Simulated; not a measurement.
Zn$_{15}$CuSe$_{16}$ (cell with a defect)

Input file:

```
crystal:
  lattice:
    - [5.6332473512, -5.6332473512, 5.6332473512]
    - [-5.6332473512, 5.6332473512, 5.6332473512]
    - [-5.6332473512, -5.6332473512, -5.6332473512]
  atoms:
    - { symbol: Cu, position: [0.25, 0.75, 0.0], spin: 0.2 }
    - { symbol: Zn, position: [0.5, 0.75, 0.75] }
    - { symbol: Zn, position: [0.75, 0.75, 0.5] }
    - { symbol: Zn, position: [0.0, 0.0, 1.0] }
    - { symbol: Zn, position: [0.25, 0.0, 0.75] }
    - { symbol: Zn, position: [0.0, 0.75, 0.25] }
    - { symbol: Zn, position: [0.75, 0.25, 0.0] }
    - { symbol: Zn, position: [0.5, 0.0, 0.5] }
    - { symbol: Zn, position: [0.75, 0.0, 0.25] }
    - { symbol: Zn, position: [0.0, 0.25, 0.75] }
    - { symbol: Zn, position: [0.5, 0.5, 0.0] }
    - { symbol: Zn, position: [0.25, 0.25, 0.5] }
    - { symbol: Zn, position: [0.75, 0.5, 0.75] }
    - { symbol: Zn, position: [0.5, 0.25, 0.25] }
    - { symbol: Zn, position: [0.0, 0.5, 0.5] }
    - { symbol: Zn, position: [0.25, 0.5, 0.25] }
    - { symbol: Se, position: [0.25, 0.0, 0.0], spin: 0.2 }
    - { symbol: Se, position: [0.5, 0.0, 0.75] }
    - { symbol: Se, position: [0.75, 0.0, 0.5] }
    - { symbol: Se, position: [0.0, 0.25, 0.0] }
    - { symbol: Se, position: [0.25, 0.25, 0.75] }
    - { symbol: Se, position: [0.0, 0.0, 0.25] }
    - { symbol: Se, position: [0.75, 0.5, 0.0] }
    - { symbol: Se, position: [0.5, 0.25, 0.5] }
    - { symbol: Se, position: [0.75, 0.25, 0.25] }
    - { symbol: Se, position: [0.0, 0.5, 0.75], spin: 0.2 }
    - { symbol: Se, position: [0.5, 0.75, 0.0], spin: 0.2 }
    - { symbol: Se, position: [0.25, 0.5, 0.5] }
    - { symbol: Se, position: [0.75, 0.75, 0.75] }
    - { symbol: Se, position: [0.5, 0.5, 0.25] }
    - { symbol: Se, position: [0.0, 0.75, 0.5] }
    - { symbol: Se, position: [0.25, 0.75, 0.25], spin: 0.2 }
  host:
    lattice:
      - [0.0, 2.8166236756, 2.8166236756]
      - [2.8166236756, 0.0, 2.8166236756]
      - [2.8166236756, 2.8166236756, 0.0]
    atoms:
      - { symbol: Zn, position: [0.0, 0.0, 0.0] }
      - { symbol: Se, position: [0.75, 0.75, 0.75] }
basis:
  ecutwfc: 420
  xc_grid: 2
kpoints:
  mp_grid: { grid: [2, 2, 2], shift: [0.5, 0.5, 0.5] }
hamiltonian:
  xc: pbesol
scf:
  occupations: { method: gaussian, width: 0.02 }
  lower_state_search: "off"
output:
  forces: true
  stress: false
  eigenvalues: true
  populations: true
  charged_corrections:
    defect_position: [0.25, 0.75, 0.0]
    epsilon: [[10.3105, 0.0, 0.0], [0.0, 10.3105, 0.0], [0.0, 0.0, 10.3105]]
  write_density: true
  write_potential: true
  elf: true
  volumetric_format: npy
magnetization:
  spin_polarized: true
relax:
  adjacent_minimum: "off"
  f_tol: 0.03
  max_steps: 40
```

Run with:

```sh
dft run input.yaml --threads 8 --pin off --max-ram 16384MiB --backend cpu --events-out ev --progress --plain --runs-dir out
```

The fields are those of the run's last geometry, not of the input's.

Spin-polarised.

Theory: DFT PBEsol, scalar-relativistic, plane waves, PAW.

### What will maps of the electron localisation function show?

Cu–Se (2.39 Å): the ELF is about 0.50 at the midpoint.
Zn–Se (2.45 Å): the ELF is about 0.60 at the midpoint.

### Does the calculation make it a metal, or give it a gap?

It has no gap at the Fermi level at this level of theory.

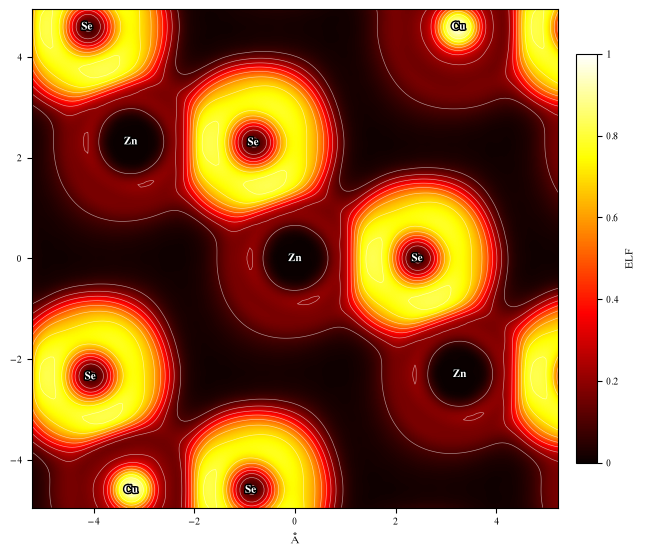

Computed electron localisation function on the (001) plane of the calculation cell. 

The PBEsol relaxation behind this (32 atoms in its input) needed 1.9 min (wall time) on 8 threads of Arm Neoverse V1, with a peak memory of 3.9 GiB. The machine was shared, and the program was a development build.
